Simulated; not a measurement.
Cell and atoms:

Space group P-3m1 (No. 164). a = 3.772 Å, b = 3.772 Å, c = 4.822 Å, α = 90.00°, β = 90.00°, γ = 120.00°
```tsv
atom	site	symmetry	x	y	z
Pt	1a	-3m.	0.0000	0.0000	0.0000
Se	2d	3m.	0.6667	0.3333	0.2655
```

What crystal do these data define?

Answer. It has the composition PtSe₂. Space group: P-3m1 (No. 164). Lattice: primitive hexagonal. The arrangement is known as cadmium iodide (CdI₂, 1T) type. It has 3 atoms to the cell (1 Pt, 2 Se). Around each Pt lie six Se in a distorted octahedral arrangement at 2.53 Å. The neighbours of Se are three Pt in a trigonal pyramidal arrangement at 2.53 Å. The contacts within bonding distance build PtSe2 layers parallel to (001).

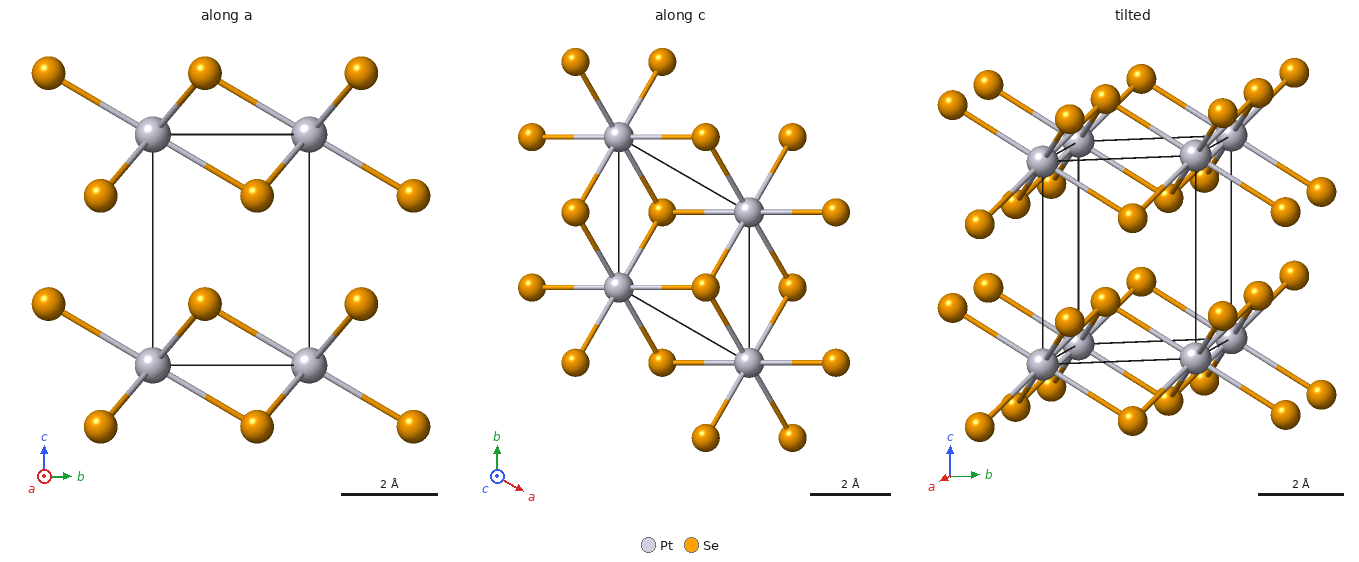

View along the a axis, along the c axis and slightly off an axis, drawn as a ball-and-stick model. Atoms at the boundary of the conventional unit cell (the box) are drawn once for each face, edge or corner they touch. Some neighbours outside the box are added. Colours: platinum light grey, selenium orange.

Provenance: a structure as deposited in the Crystallography Open Database. Earlier steps of the study may have refined or changed the cell and positions. A calculation with the program used it as input.

Time and hardware: the PBE+D3(BJ) single point behind this (6 atoms in its input) took 20 s on 2 threads of Intel Xeon 6975P-C (Granite Rapids), with a peak memory of 1.4 GiB. The command was `dft run input.yaml --threads 2 --pin off --max-ram 5120MiB --backend cpu --events-out ev --progress --plain --runs-dir out`. The host was shared, and the program was a development build.
